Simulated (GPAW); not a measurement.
# HfN (P6_3/mmc) in GPAW: further runs

The runs below take HfN through band structure, with PBEsol.

All numbers are computed with GPAW 26.7.0; they aren't measurements. Logs are shortened: lines on timing, memory, paths and dates and some standing lists are left out, and cuts for length are marked. The log counts tension as positive stress, the text compression.

## Step 1: Starting point

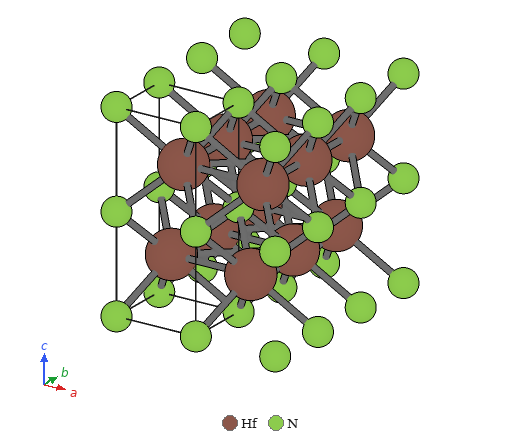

The structure, seen slightly off an axis (hafnium brown, nitrogen green).

The cell comes from a database or a generator and needn't be the stable form of this composition.

## Step 2: Band structure, PBEsol, 10.19 Å³/atom

Input file run.py:

```python
from ase import Atoms
from ase.dft.bandgap import bandgap
from ase.io import write
from ase.units import GPa
from gpaw import GPAW, PW, setup_paths

setup_paths.insert(0, '.')

atoms = Atoms(['Hf', 'Hf', 'N', 'N'],
              cell=[[3.008551701, 0.0, 0.0],
                    [-1.5042758506, 2.6054822017, 0.0],
                    [0.0, 0.0, 5.2000970112]],
              scaled_positions=[[0.3333333333, 0.6666666667, 0.25],
                                [0.6666666667, 0.3333333333, 0.75],
                                [0.0, 0.0, 0.5],
                                [0.0, 0.0, 0.0]],
              pbc=True)

calc = GPAW(mode=PW(800),
            xc='PBEsol',
            kpts={'size': (7, 7, 4), 'gamma': True},
            occupations={'name': 'fermi-dirac', 'width': 0.05},
            nbands=33,
            convergence={'density': 1e-05, 'energy': 1e-05},
            maxiter=150,
            txt='gpaw.txt')
atoms.calc = calc
energy = atoms.get_potential_energy()
forces = atoms.get_forces()
stress = atoms.get_stress()
calc.write('gs.gpw')
write('result.traj', atoms)
print(f'Energy: {energy:.6f} eV')
print('Forces (eV/A):')
print(forces.round(4))
print('Stress (GPa):', (stress / GPa).round(3))
print('Fermi level:', round(calc.get_fermi_level(), 4), 'eV')
print(f'Gap: {bandgap(calc)[0]:.4f} eV, direct: {bandgap(calc, direct=True)[0]:.4f} eV')

path = atoms.cell.bandpath('GMKGALHA,LM,KH', npoints=60, eps=1e-4)
bs_calc = calc.fixed_density(kpts=path, symmetry='off', nbands=47,
                             convergence={'bands': 'CBM+6.0', 'eigenstates': 1e-6}, txt='bands.txt')
bs = bs_calc.band_structure()
bs.write('bs.json')
print(f'Gap on the path: {bandgap(bs_calc)[0]:.4f} eV')
```

Potentials or basis: PAW data sets generated in the run's folder for this functional, pw.

Started as:

```sh
$ gpaw-setup -f PBEsol Hf N
$ OMP_NUM_THREADS=1 python run.py
```

gpaw.txt:

```text
__  _  _
 | _ |_)|_||  |
 |__||  | ||/\| - 26.7.0

Input parameters:
  mode=PW(ecut=800.0),
  convergence={'density': 1e-05, 'energy': 1e-05},
  kpts=MonkhorstPack(size=(7, 7, 4), gamma=True),
  maxiter=150,
  nbands=33,
  occupations=Occupations(name='fermi-dirac', width=0.05),
  xc=XC(name='PBEsol')

Diagonalizing LCAO Hamiltonian
Converting LCAO to pw mode

            Hf

       N Hf

       N

Atoms  # Å, Bohr magnetons
|   | symbol |         x |        y |        z |    initial magnetic moments |
|---|--------|-----------|----------|----------|-----------------------------|
| 0 |     Hf | -0.000000 | 1.736988 | 1.300024 | ( 0.0000,  0.0000,  0.0000) |
| 1 |     Hf |  1.504276 | 0.868494 | 3.900073 | ( 0.0000,  0.0000,  0.0000) |
| 2 |      N |  0.000000 | 0.000000 | 2.600049 | ( 0.0000,  0.0000,  0.0000) |
| 3 |      N |  0.000000 | 0.000000 | 0.000000 | ( 0.0000,  0.0000,  0.0000) |

Unit cell  # Å
| periodic |         x |        y |        z |  lengths |     angles |
|----------|-----------|----------|----------|----------|------------|
|      yes |  3.008552 | 0.000000 | 0.000000 | 3.008552 |  90.000000 |
|      yes | -1.504276 | 2.605482 | 0.000000 | 3.008552 |  90.000000 |
|      yes |  0.000000 | 0.000000 | 5.200097 | 5.200097 | 120.000000 |

Number of symmetries: 12
Symmetry operations  # r_c * U_cc + t_c -> r_c
|    | kind |            matrix            |
|----|------|------------------------------|
|  0 |  σ   |  1, 1, 0,  0,-1, 0,  0, 0, 1 |
|  1 |  S6  |  1, 1, 0, -1, 0, 0,  0, 0,-1 |
|  2 |  E   |  1, 0, 0,  0, 1, 0,  0, 0, 1 |
|  3 |  C2  |  1, 0, 0, -1,-1, 0,  0, 0,-1 |
|  4 |  C2  |  0, 1, 0,  1, 0, 0,  0, 0,-1 |
|  5 |  C3  |  0, 1, 0, -1,-1, 0,  0, 0, 1 |
|  6 |  S6  |  0,-1, 0,  1, 1, 0,  0, 0,-1 |
|  7 |  σ   |  0,-1, 0, -1, 0, 0,  0, 0, 1 |
|  8 |  σ   | -1, 0, 0,  1, 1, 0,  0, 0, 1 |
|  9 |  i   | -1, 0, 0,  0,-1, 0,  0, 0,-1 |
| 10 |  C3  | -1,-1, 0,  1, 0, 0,  0, 0, 1 |
| 11 |  C2  | -1,-1, 0,  0, 1, 0,  0, 0,-1 |

BZ-sampling:
  Number of BZ points: 196
  Number of IBZ points: 28

  Monkhorst-Pack size: [7, 7, 4]
  Monkhorst-Pack shift: [0.0, 0.0, 0.125]

K-points  # in reciprocal-cell coordinates
|     |                                coordinates |     weight |
|-----|--------------------------------------------|------------|
|   0 | (  0.00000000,   0.00000000,   0.00000000) | 0.00510204 |
|   1 | (  0.00000000,   0.00000000,   0.25000000) | 0.01020408 |
|   2 | (  0.00000000,   0.00000000,   0.50000000) | 0.00510204 |
|   3 | (  0.14285714,   0.00000000,  -0.25000000) | 0.03061224 |
|   4 | (  0.14285714,   0.00000000,   0.00000000) | 0.03061224 |
|   5 | (  0.14285714,   0.00000000,   0.25000000) | 0.03061224 |
|   6 | (  0.14285714,   0.00000000,   0.50000000) | 0.03061224 |
|   7 | (  0.28571429,  -0.14285714,   0.00000000) | 0.03061224 |
|   8 | (  0.28571429,  -0.14285714,   0.25000000) | 0.06122449 |
|   9 | (  0.28571429,  -0.14285714,   0.50000000) | 0.03061224 |
| ... |                                            |            |
|  27 | (  0.42857143,   0.42857143,   0.50000000) | 0.03061224 |

Plane wave coefficients: 2108
Cutoff: 800.0 eV

Spin-components: 1 (collinear spins)
Bands:           33
Projectors:      22
Spin-degeneracy: 2
Datatype:        complex128

Parallelization:
  kpt:    1
  domain: 1
  band:   1

Density:
  Valence electrons: 34.0
  Components: 1
  Grid points: [20 20 35]
  Charge: 0.0  # |e|

Potential:
  Grid points: [20 20 35]

species:
  Hf:
    name:    Hafnium
    Z:       72.0
    valence: 12
    core:    60
    charge:  0.0  # [|e|]
    compensation charges:
      type: gauss
      rc: 0.41  # [Å]
      lmax: 2
    cutoffs:
      filter: 2.36  # [Å]
      core: 4.02  # [Å]
    projectors
    | kind |    occ | energy [eV] | rcut [Å] |
    |------|--------|-------------|----------|
    |   5s |  2.000 |     -66.855 |    1.397 |
    |   6s |  2.000 |      -5.120 |    1.397 |
    |   5p |  6.000 |     -35.615 |    1.307 |
    |   6p |  0.000 |      -1.375 |    1.307 |
    |   5d |  2.000 |      -2.724 |    1.334 |
    |    d |        |      24.487 |    1.334 |

    Using partial waves for Hf as LCAO basis

  N:
    name:    Nitrogen
    Z:       7.0
    valence: 5
    core:    2
    charge:  0.0  # [|e|]
    compensation charges:
      type: gauss
      rc: 0.18  # [Å]
      lmax: 2
    cutoffs:
      filter: 1.11  # [Å]
      core: 0.96  # [Å]
    projectors
    | kind |    occ | energy [eV] | rcut [Å] |
    |------|--------|-------------|----------|
    |   2s |  2.000 |     -18.455 |    0.603 |
    |   2p |  3.000 |      -7.035 |    0.529 |
    |    s |        |       8.756 |    0.603 |
    |    p |        |      20.177 |    0.529 |
    |    d |        |       0.000 |    0.577 |

    Using partial waves for N as LCAO basis

Reference energy: -822476.690814  # eV

eigensolver:
  PPCG
  Converge bands: occupied
  niter=2

density mixing:
  MSR1-Mixer
  Pratt-step length: 0.05
  Maximum mixing coefficient: 0.75
  Old densities: 10
  SVD Regularization: 0.005
  Good broyden scale: 1.0
  Trust region scale: 1.0
  Backstep threshold: 4.0
  History deletion threshold: 6.0
  Fourier metric: weight=20.0, sigma=0.015

occupation numbers:
  Fermi-Dirac:
    width: 0.0500  # eV

poisson solver:
  ecut: 6400.0  # eV

xc functional:
  name: PBEsol with 2 nearest neighbor stencil

convergence criteria:
- Maximum integral of absolute [dens]ity change: 1e-05 electrons / valence electron
- Maximum [total energy] change in last 3 cyles: 1e-05 eV / valence electron
- Maximum integral of absolute [eigenst]ate change: 4e-08 eV^2 / valence electron
maximum number of iterations: 150

SCF iterations
|iter     | |      energy | eigst |  dens |
|---------|-|-------------|-------|-------|
|iter:   1| |  -43.847994 | +0.04 |       |
|iter:   2| |  -42.806238 | -2.06 | -0.92 |
|iter:   3| |  -40.250616 | -1.22 | -0.98 |
|iter:   4| |  -40.276544 | -2.90 | -1.69 |
|iter:   5| |  -40.297415 | -3.30 | -1.92 |
|iter:   6| |  -40.297336 | -4.96 | -3.02 |
|iter:   7| |  -40.297339c| -5.17 | -3.40 |
|iter:   8| |  -40.297293c| -5.81 | -3.51 |
|iter:   9| |  -40.297293c| -7.90c| -4.28 |
|iter:  10| |  -40.297293c| -7.64c| -4.78 |
|iter:  11| |  -40.297293c| -8.78c| -5.67c|

Converged in 11 steps
Energy contributions relative to reference atoms: (reference = -822476.690814)

Energy contributions:
  Kinetic:          89.862957
  Coulomb:         -81.726072
  Zero:             -0.469682
  External:          0.000000
  Xc:              -47.958760
  Entropy:          -0.011470
  Spinorbit:         0.000000
  ----------------------------
  Free energy:     -40.303028
  Extrapolated:    -40.297293

dipole moment: (-7.458913, -12.919217, -12.892293)  # |e|*Ang

Fermi level: 14.899
Eigenvalues  # (at kpt = [0.000, 0.000, 0.000])
| band index |      eig [eV] | occ [0-2] |
|------------|---------------|-----------|
|          0 |       -46.560 |     2.000 |
|        ... |               |           |
|          9 |         1.146 |     2.000 |
|         10 |         5.792 |     2.000 |
|         11 |         9.924 |     2.000 |
|         12 |         9.924 |     2.000 |
|         13 |        11.229 |     2.000 |
|         14 |        11.229 |     2.000 |
[... 8 lines left out ...]
|         23 |        21.672 |     0.000 |
|         24 |        21.672 |     0.000 |
|        ... |               |           |
|         32 |        35.498 |     0.000 |

No gap
No difference between direct/indirect transitions

Forces  # eV/Ang
|        x |        y |        z |
|----------|----------|----------|
| -0.00000 |  0.00000 | -0.00001 |  # Hf   0
|  0.00000 |  0.00000 |  0.00001 |  # Hf   1
|  0.00000 |  0.00000 |  0.00000 |  # N    2
| -0.00000 | -0.00000 |  0.00000 |  # N    3

Stress tensor  # eV/Ang^3
|         x |         y |         z |
|-----------|-----------|-----------|
| -0.262516 | -0.000000 |  0.000000 |
| -0.000000 | -0.262516 |  0.000000 |
|  0.000000 |  0.000000 | -0.262365 |

# Writing to gs.gpw (mode='')
```

It took 77 s on 1 thread of Arm Neoverse V2, shared host; peak memory 0.36 GiB.

What came out:

```
Free energy             : -40.3030 eV
Pressure                : 42.1 GPa
Band gap along the path : none (metal or under the smearing width)
```

Caveat: the density grid can change from cell to cell, which puts small steps into energies and stress; spin-orbit coupling is left out, which moves the levels of the heavy elements.

## Step 3: Band structure, PBEsol, 10.84 Å³/atom

Edit run.py of step 2 so:

```diff
@@ -9,5 +9,5 @@
 atoms = Atoms(['Hf', 'Hf', 'N', 'N'],
-              cell=[[3.008551701, 0.0, 0.0],
-                    [-1.5042758506, 2.6054822017, 0.0],
-                    [0.0, 0.0, 5.2000970112]],
+              cell=[[3.0712298615, 0.0, 0.0],
+                    [-1.5356149308, 2.6597630809, 0.0],
+                    [0.0, 0.0, 5.3084323656]],
               scaled_positions=[[0.3333333333, 0.6666666667, 0.25],
```

Potentials or basis: PAW data sets generated in the run's folder for this functional, pw.

Started as:

```sh
$ gpaw-setup -f PBEsol Hf N
$ OMP_NUM_THREADS=1 python run.py
```

It took 99 s on 1 thread of Arm Neoverse V2, shared host; peak memory 0.38 GiB.

Results (log left out):

* Free energy: -40.7841 eV
* Pressure: 17.2 GPa
* Band gap along the path: none (metal or under the smearing width)

Caveat: the density grid can change from cell to cell, which puts small steps into energies and stress; spin-orbit coupling is left out, which moves the levels of the heavy elements.
